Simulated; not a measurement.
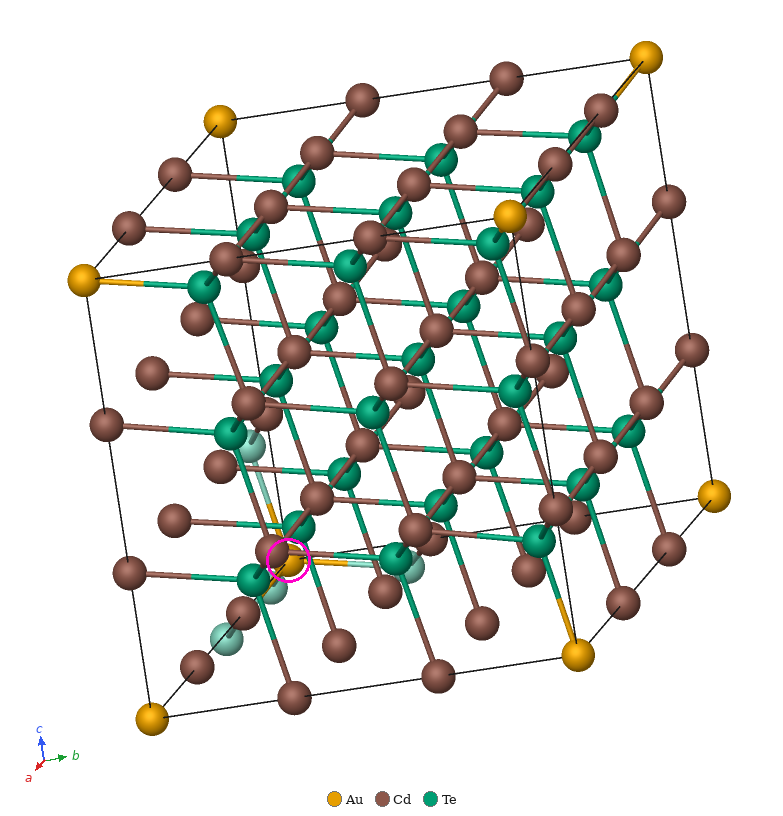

The figure gives a ball-and-stick picture of the atoms, viewed slightly off an axis. One simulation cell is framed, with atoms on its boundary repeated. The neighbours of the ringed atom that lie outside the box are added in fainter colours.

Sticks mark Au–Te up to 3.50 Å, Cd–Te up to 3.61 Å (cut-off distances).

The composition is Cd₂₆Te₂₇Au.

Q: Describe the environment of the Cd atoms.

A: Each Cd has four Te in a tetrahedral arrangement.

Q: What is the topology of the bonding, in broad terms?

A: The bonds build a three-dimensional framework.

The initial geometry was a structure listed in the Materials Project, repeated into a supercell with a point defect put in. The atoms were relaxed in a fixed cell with the program, DFT PBE, scalar-relativistic, plane waves, PAW.

Timing: the PBE relaxation behind this (54 atoms in its input) took 15 min of wall time on 8 threads of Intel Xeon 6975P-C (Granite Rapids), with a peak memory of 16 GiB. The host was shared, and the program was a development build.
